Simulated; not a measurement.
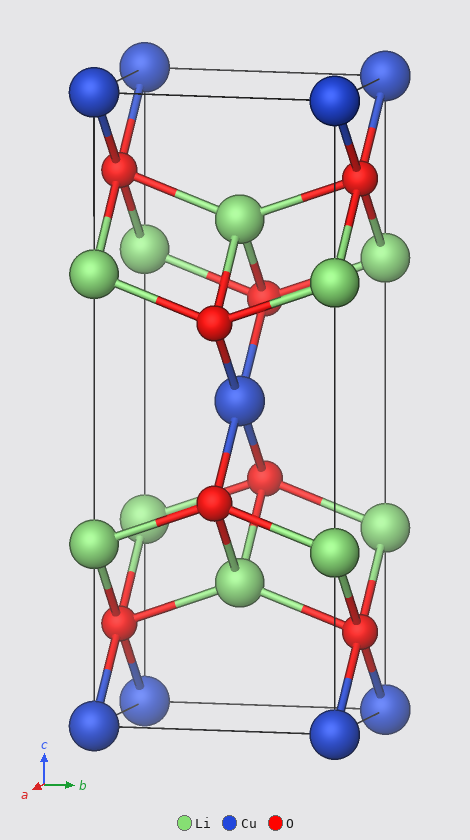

Ball-and-stick drawing of the structure, looking slightly off an axis. The frame is the conventional unit cell; atoms at its boundary are shown with their periodic copies. Cell: a = 2.85 Å, b = 3.65 Å, c = 9.36 Å, α = 90.00°, β = 90.00°, γ = 90.00°.

The geometry is that of a structure as deposited in the Crystallography Open Database, scaled to 98.9 % of the listed volume, without relaxation. The program was used for an electronic-structure calculation on it.

> Notes on the structure:

The structure is one of Li₂CuO₂. The symmetry is that of Immm (No. 71), on a body-centred orthorhombic lattice. With Z = 2, the cell contains 4 Li, 2 Cu, 4 O. Li bonds to four O at about 1.9 Å. Cu is surrounded by four O in a square planar arrangement at about 2.0 Å. O is coordinated by four Li and two Cu (about 2.0 Å to Li, 2.0 Å to Cu). Some metal-metal contacts may not be counted. With all bonds counted the structure is a three-dimensional framework. Leaving out the bonds to Li, what remains is CuO2 chains along [100].

Method used: DFT, PAW plane waves, r2SCAN+U. It ran with a 500 eV plane-wave basis, k-points about 0.37 Å⁻¹ apart, Fermi-Dirac smearing of 0.044 eV, U_eff = 1.20 eV on Cu d, U_eff = 1.33 eV on O p, around-mean-field double counting, collinear spins.

> Which atoms carry magnetic moments in this run, and how do they order?

The state reached is antiferromagnetic. Sizes: Cu 0.7 μB; net moment 0.0 μB in the run's cell of 10 atoms.

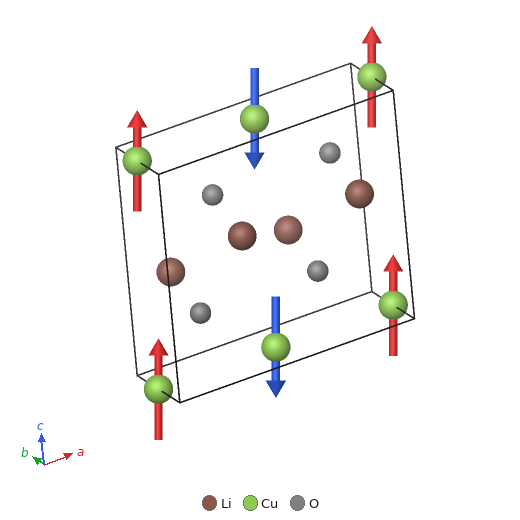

Site moments above 0.25 μB as arrows, small induced ones on non-metal atoms left out (red along the largest or up, blue against, purple across). The run's cell of 10 atoms is drawn, so axes and origin can differ from the first picture.

> What is the electronic character?

A semiconductor at this level, with a gap of 1.63 eV on the k-mesh.

> How charged are the atoms, by the Bader scheme?

Li +0.88 e; Cu +1.07 e; O -1.41 e.

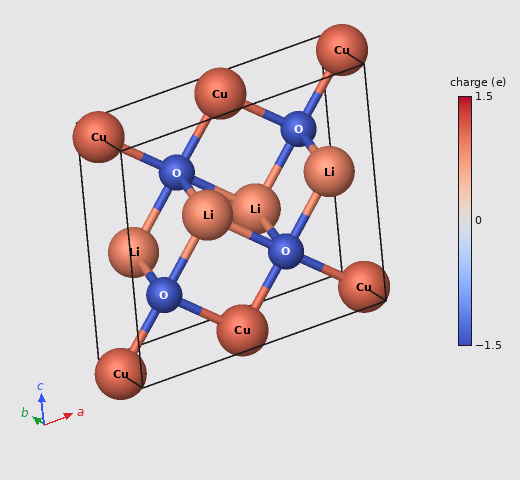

The atoms coloured by those charges. The run's cell of 10 atoms is drawn, so axes and origin can differ from the first picture.

> Has the structure come to rest?

No. The largest force is 0.06 eV/Å, on O. The pressure is -0.2 GPa. The stress isn't hydrostatic: its largest component is 1.1 GPa in size.

The run behind this (10 atoms in its input) took 2.6 min of wall time on 2 threads (processor not recorded). The command was `dft run input.yaml --threads 2 --pin off --max-ram 5120MiB --backend cpu --events-out ev --progress --plain --runs-dir out`. The program was a development build.
